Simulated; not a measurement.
Run report: AlAs, single-point calculation (part 2 of 2)

Continued. System: AlAs (slab, 32 atoms in the cell). Method: DFT PBE+D3(BJ), scalar-relativistic, plane waves, PAW, no spin polarisation; cutoff 420 eV, 2×2×1 k-mesh, Gaussian smearing of 0.05 eV. The structure derives from an entry of the Crystallography Open Database. It belongs to a series of runs on one base structure; here: the slab at its places in the relaxed adsorbed structure.

Output, continued
```
  k-point 1: bands = ["-36.0693", "-36.0638", "-36.0631", "-36.0573", "-36.0547", "-36.0532", "-36.0518", "-36.0481", "-36.0479", "-36.0457", "-36.0424", "-36.0380", "-36.0367", "-36.0359", "-36.0343", "-36.0296", "-36.0279", "-36.0271", "-36.0252", "-36.0248", "-36.0237", "-36.0234", "-36.0190", "-36.0170", "-36.0169", "-36.0150", "-36.0145", "-36.0132", "-36.0127", "-36.0121", "-36.0119", "-36.0108", "-36.0008", "-35.9980", "-35.9957", "-35.9948", "-35.9940", "-35.9921", "-35.9878", "-35.9866",
      "-35.7195", "-35.7184", "-35.7060", "-35.7053", "-35.7053", "-35.6933", "-35.6924", "-35.6857", "-35.6828", "-35.6828", "-35.6790", "-35.6767", "-35.6738", "-35.6728", "-35.6690", "-35.6677", "-35.6584", "-35.6499", "-35.6449", "-35.6335", "-35.5555", "-35.5543", "-35.5502", "-35.5493", "-35.5407", "-35.5398", "-35.5354", "-35.5349", "-35.4895", "-35.4886", "-35.4732", "-35.4730", "-35.4644", "-35.4634", "-35.4517", "-35.4505", "-35.4478", "-35.4474", "-35.4349", "-35.4342",
      "-12.9342", "-12.9095", "-12.1634", "-12.1559", "-11.9046", "-11.8694", "-11.8129", "-11.8114", "-11.6926", "-11.6811", "-11.4136", "-11.4022", "-11.2162", "-11.1881", "-10.9507", "-10.9375", "-6.7721", "-6.7326", "-6.5931", "-6.5653", "-6.5521", "-6.5086", "-6.4491", "-6.4258", "-6.3325", "-6.3227", "-6.2737", "-6.2622", "-5.2639", "-5.2088", "-4.1746", "-4.1545", "-4.0144", "-3.9976", "-3.9623", "-3.9515", "-3.8539", "-3.8249", "-3.6989", "-3.6801",
      "-3.6746", "-3.6615", "-3.2832", "-3.2600", "-3.1834", "-3.1517", "-3.1512", "-3.1005", "-2.9287", "-2.8737", "-2.6046", "-2.6014", "-2.3090", "-2.2865", "-2.2671", "-2.2506", "-2.1025", "-2.0968", "-1.8855", "-1.8744", "-1.5839", "-1.5737", "-1.5578", "-1.5421", "-0.4557", "-0.4516", "-0.2328", "-0.2294", "-0.0112", "0.0473", "0.4851", "0.5110", "0.8423", "0.9579", "1.1602", "1.2411", "1.3844", "1.3962", "1.5866", "1.5929",
      "1.6414", "1.6651", "1.7618", "1.7927", "1.8129", "1.8619", "1.9989", "2.0491", "2.4132", "2.4717", "2.9920", "3.0174", "3.0923", "3.1121", "3.1212", "3.1548"]
  k-point 2: bands = ["-36.0692", "-36.0638", "-36.0631", "-36.0573", "-36.0547", "-36.0532", "-36.0519", "-36.0481", "-36.0479", "-36.0457", "-36.0424", "-36.0380", "-36.0368", "-36.0359", "-36.0343", "-36.0296", "-36.0280", "-36.0271", "-36.0252", "-36.0248", "-36.0237", "-36.0234", "-36.0189", "-36.0170", "-36.0170", "-36.0150", "-36.0145", "-36.0131", "-36.0128", "-36.0120", "-36.0120", "-36.0109", "-36.0007", "-35.9981", "-35.9954", "-35.9948", "-35.9943", "-35.9921", "-35.9878", "-35.9867",
      "-35.7192", "-35.7187", "-35.7059", "-35.7054", "-35.7053", "-35.6933", "-35.6924", "-35.6857", "-35.6828", "-35.6828", "-35.6790", "-35.6767", "-35.6738", "-35.6728", "-35.6690", "-35.6677", "-35.6584", "-35.6499", "-35.6449", "-35.6335", "-35.5553", "-35.5545", "-35.5501", "-35.5493", "-35.5403", "-35.5402", "-35.5352", "-35.5351", "-35.4895", "-35.4886", "-35.4732", "-35.4731", "-35.4643", "-35.4634", "-35.4516", "-35.4506", "-35.4477", "-35.4475", "-35.4346", "-35.4345",
      "-12.7272", "-12.7215", "-12.1780", "-12.1757", "-12.1403", "-12.1305", "-11.9245", "-11.9168", "-11.5693", "-11.5502", "-11.3334", "-11.3256", "-11.2888", "-11.2883", "-11.0827", "-11.0819", "-6.5995", "-6.5923", "-6.5173", "-6.5001", "-6.1436", "-6.1359", "-6.1026", "-6.0945", "-5.7192", "-5.7164", "-5.6203", "-5.6021", "-5.3420", "-5.3178", "-4.7707", "-4.7620", "-4.3111", "-4.3092", "-4.2464", "-4.2353", "-4.1163", "-4.1132", "-4.0974", "-4.0959",
      "-3.7999", "-3.7952", "-3.6239", "-3.6139", "-3.5763", "-3.5708", "-3.3426", "-3.3419", "-3.0113", "-3.0095", "-2.8055", "-2.7938", "-2.7692", "-2.7627", "-2.4721", "-2.4644", "-2.3280", "-2.3253", "-2.1471", "-2.1289", "-1.6797", "-1.6763", "-1.4672", "-1.4641", "-0.2839", "-0.2783", "-0.2341", "-0.2261", "0.5683", "0.5773", "0.8652", "0.8868", "1.5130", "1.5218", "1.5378", "1.5403", "1.8787", "1.8843", "2.1761", "2.1953",
      "2.2084", "2.2149", "2.4256", "2.4286", "2.5296", "2.5384", "2.6410", "2.6618", "2.6650", "2.7149", "2.9314", "2.9330", "3.1030", "3.1065", "3.5201", "3.5224"]
  k-point 3: bands = ["-36.0692", "-36.0638", "-36.0631", "-36.0573", "-36.0547", "-36.0532", "-36.0519", "-36.0481", "-36.0479", "-36.0457", "-36.0424", "-36.0380", "-36.0368", "-36.0359", "-36.0343", "-36.0296", "-36.0280", "-36.0271", "-36.0252", "-36.0248", "-36.0237", "-36.0234", "-36.0189", "-36.0170", "-36.0170", "-36.0150", "-36.0145", "-36.0131", "-36.0128", "-36.0120", "-36.0120", "-36.0109", "-36.0007", "-35.9981", "-35.9954", "-35.9948", "-35.9943", "-35.9921", "-35.9878", "-35.9867",
      "-35.7192", "-35.7187", "-35.7059", "-35.7054", "-35.7053", "-35.6933", "-35.6924", "-35.6857", "-35.6828", "-35.6828", "-35.6790", "-35.6767", "-35.6738", "-35.6728", "-35.6690", "-35.6677", "-35.6584", "-35.6499", "-35.6449", "-35.6335", "-35.5553", "-35.5545", "-35.5501", "-35.5493", "-35.5403", "-35.5402", "-35.5352", "-35.5351", "-35.4895", "-35.4886", "-35.4732", "-35.4731", "-35.4643", "-35.4634", "-35.4516", "-35.4506", "-35.4477", "-35.4475", "-35.4346", "-35.4345",
      "-12.5776", "-12.5742", "-12.5551", "-12.5476", "-11.8950", "-11.8884", "-11.8845", "-11.8813", "-11.5058", "-11.4801", "-11.4736", "-11.4716", "-11.1821", "-11.1803", "-11.1701", "-11.1693", "-6.5705", "-6.5521", "-6.5198", "-6.5125", "-6.2341", "-6.2278", "-6.2157", "-6.2101", "-5.6076", "-5.5886", "-5.5646", "-5.5380", "-4.9956", "-4.9894", "-4.9735", "-4.9690", "-4.3572", "-4.3415", "-4.3374", "-4.3319", "-4.3135", "-4.3044", "-4.2764", "-4.2729",
      "-3.6275", "-3.6110", "-3.6071", "-3.5997", "-3.2220", "-3.2052", "-3.1954", "-3.1866", "-3.0432", "-3.0210", "-3.0134", "-3.0029", "-2.7038", "-2.6897", "-2.6740", "-2.6627", "-2.2125", "-2.1980", "-2.1724", "-2.1529", "-1.5852", "-1.5768", "-1.5592", "-1.5538", "-0.3596", "-0.3526", "-0.3515", "-0.3423", "0.6095", "0.6546", "0.6757", "0.6929", "1.4065", "1.4321", "1.4899", "1.5153", "2.0231", "2.0419", "2.0681", "2.0689",
      "2.2230", "2.2565", "2.2648", "2.2944", "2.7345", "2.7605", "2.7607", "2.7736", "3.0844", "3.1079", "3.1321", "3.1417", "3.6257", "3.6295", "3.6397", "3.6403"]
```

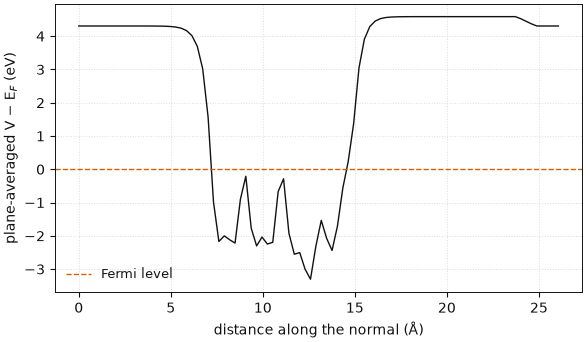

Figure 1. Plane average of the electrostatic potential energy of an electron across the cell, from the Fermi level. The vacuum level lies 4.59 eV above the Fermi level on the upper side and 4.31 eV on the lower.

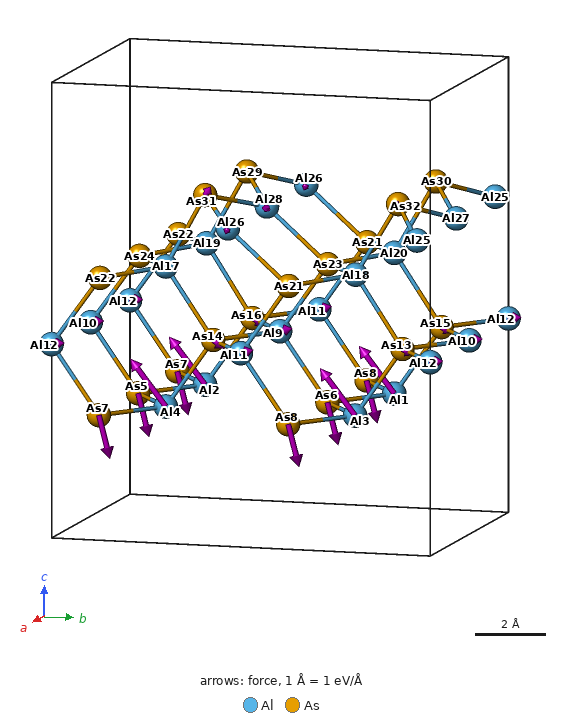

Figure 2. Forces on the atoms as pink arrows (ball-and-stick view of the cell of the calculation, with the vacuum cut short, seen slightly off an axis; atoms are numbered from 1 in the order of the input); the smallest are left out. The largest act on Al2 (1.73 eV/Å); Al4 (1.72 eV/Å); Al1 (1.71 eV/Å); Al3 (1.70 eV/Å), among others. The geometry is not a stationary point of this energy.

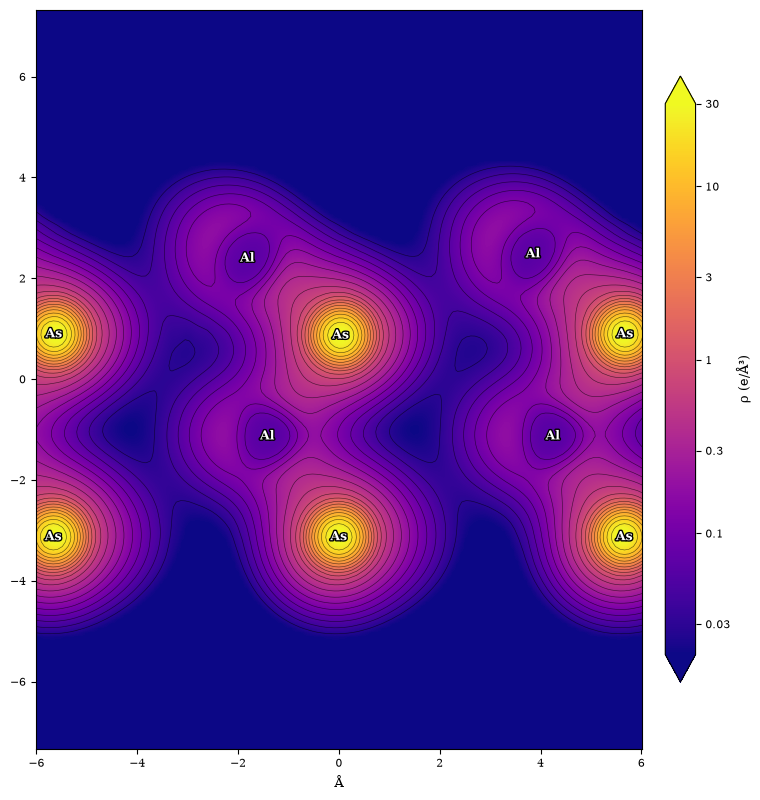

Figure 3. Valence electron density on the (100) plane of the calculation cell, a cut from vacuum to vacuum. The section cuts through As and Al sites. Al–As (2.40 Å): ρ is about 0.51 e/Å³ halfway. Al–As (2.45 Å): ρ is about 0.45 e/Å³ halfway. The density dies away to nearly zero in the vacuum. In a PAW calculation such maps are meaningful between the atoms, not at the nuclei.

This output came from the following input.

Input file
```yaml
crystal:
  lattice:
    - [8.0103882437, 0.0, 0.0]
    - [0.0, 11.3283996941, 0.0]
    - [0.0, 0.0, 26.3517911828]
  atoms:
    - { symbol: Al, position: [0.25, 0.75, 0.3035846764] }
    - { symbol: Al, position: [0.25, 0.25, 0.3035846764] }
    - { symbol: Al, position: [0.75, 0.75, 0.3035846764] }
    - { symbol: Al, position: [0.75, 0.25, 0.3035846764] }
    - { symbol: As, position: [0.5, 0.125, 0.3035846764] }
    - { symbol: As, position: [0.5, 0.625, 0.3035846764] }
    - { symbol: As, position: [0.0, 0.125, 0.3035846764] }
    - { symbol: As, position: [0.0, 0.625, 0.3035846764] }
    - { symbol: Al, position: [0.5, 0.5, 0.379579399] }
    - { symbol: Al, position: [0.5, 0.0, 0.379579399] }
    - { symbol: Al, position: [0.0, 0.5, 0.379579399] }
    - { symbol: Al, position: [0.0, 0.0, 0.379579399] }
    - { symbol: As, position: [0.75, 0.875, 0.379579399] }
    - { symbol: As, position: [0.75, 0.375, 0.379579399] }
    - { symbol: As, position: [0.25, 0.875, 0.379579399] }
    - { symbol: As, position: [0.25, 0.375, 0.379579399] }
    - { symbol: Al, position: [0.749932293, 0.2499181502, 0.4582793619] }
    - { symbol: Al, position: [0.7498882605, 0.751352247, 0.4592494] }
    - { symbol: Al, position: [0.2500649893, 0.2541781959, 0.4597617065] }
    - { symbol: Al, position: [0.2500314213, 0.7503142546, 0.4591234301] }
    - { symbol: As, position: [-0.0006079164, 0.6261348034, 0.4562975724] }
    - { symbol: As, position: [0.0018622448, 0.1282942077, 0.4553612501] }
    - { symbol: As, position: [0.5005761209, 0.626037907, 0.4562492296] }
    - { symbol: As, position: [0.4981010256, 0.128226867, 0.4553643348] }
    - { symbol: Al, position: [0.0013319766, -0.0349127127, 0.5134507301] }
    - { symbol: Al, position: [-0.0020885095, 0.4653357025, 0.5166726284] }
    - { symbol: Al, position: [0.4983788002, -0.0349417721, 0.513477327] }
    - { symbol: Al, position: [0.5025345804, 0.4659126215, 0.5170096923] }
    - { symbol: As, position: [0.2501434458, 0.3606505043, 0.5411862904] }
    - { symbol: As, position: [0.2498376767, 0.8596078945, 0.5401933171] }
    - { symbol: As, position: [0.7501850477, 0.3541507045, 0.5392039304] }
    - { symbol: As, position: [0.7498819689, 0.8635317502, 0.5394224173] }
basis:
  ecutwfc: 420
kpoints:
  mp_grid: { grid: [2, 2, 1] }
hamiltonian:
  xc: pbe
  dispersion: d3bj
scf:
  occupations: { method: gaussian, width: 0.05 }
output:
  forces: true
  eigenvalues: true
  write_density: true
  volumetric_format: npy
efield:
  axis: 3
  dipole_correction: true
  ramp_width: 0.04
```

Launched with:
```bash
dft run input.yaml --threads 4 --pin off --max-ram 10240MiB --backend cpu --events-out ev --progress --plain --runs-dir out
```

Key numbers

| quantity | value |
| --- | --- |
| outcome | converged |
| electrons treated | 288 |
| free energy | −86309.7138 eV |
| work function, top face | 4.59 eV |
| work function, bottom face | 4.31 eV |
| Fermi energy | −0.979 eV |
| gap on the k-point mesh | 0.97 eV |
| work function (upper face) | 4.59 eV |
| largest force (length of the vector) | 1.728 eV/Å |
| hardware | 4 threads of Arm Neoverse V2, 24 GiB of memory available, shared host |
| wall time | 42 s (CPU time 2.7 min) |
| peak memory | 7.4 GiB |
